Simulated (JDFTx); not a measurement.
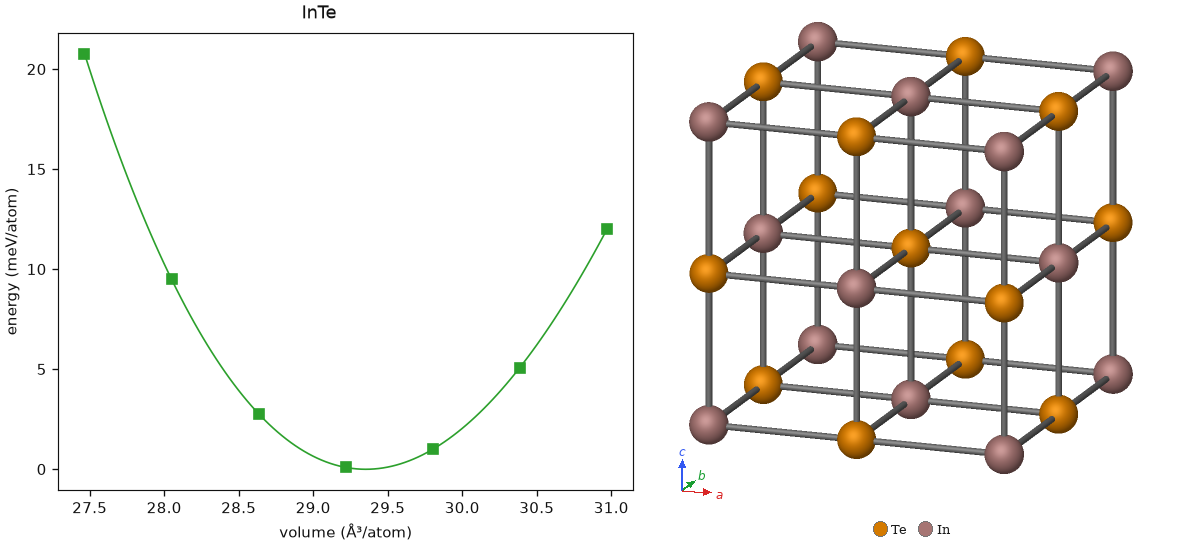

The plot gives the computed energy against volume for InTe, space group Fm-3m (No. 225). The conventional cell is drawn beside the plot.

Structure:
```
CELL_PARAMETERS angstrom
0.00000 3.08000 3.08000
3.08000 0.00000 3.08000
3.08000 3.08000 0.00000
ATOMIC_POSITIONS crystal
Te 0.50000 0.50000 0.50000
In 0.00000 0.00000 0.00000
```

Computed with JDFTx 1.7.0 (patched build): plane-wave DFT, no spin polarisation; energies at scaled volumes of the given cell, shape and fractions fixed, counted from the fit's minimum, third-order Birch-Murnaghan fit. Level: PBEsol.

k mesh 8×8×8; occupations Fermi–Dirac; smearing width 0.05 eV; potentials PseudoDojo SR PBEsol 0.4.1 standard; wave cutoff 1088 eV; density cutoff 8708 eV.

This calculation gives: equilibrium volume 29.35 Å³/atom and bulk modulus 48.0 GPa.

Now In is replaced by Sn on all its sites, which gives SnTe in the same structure. The second calculation uses k mesh 7×7×7. What happens?

The equilibrium volume rises from 29.35 to 31.08 Å³/atom (+5.9 %) and the bulk modulus falls from 48.0 to 46.9 GPa (−2.3 %).

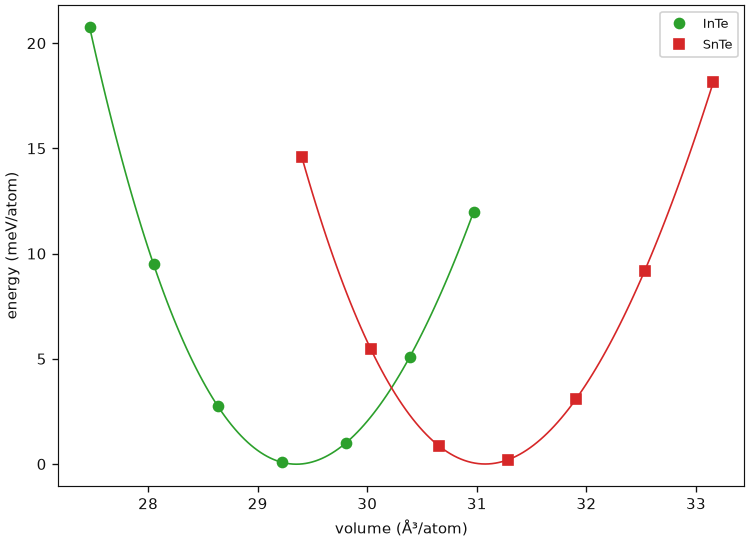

The two results together.

V0 and the bulk modulus come from third-order Birch–Murnaghan fits.
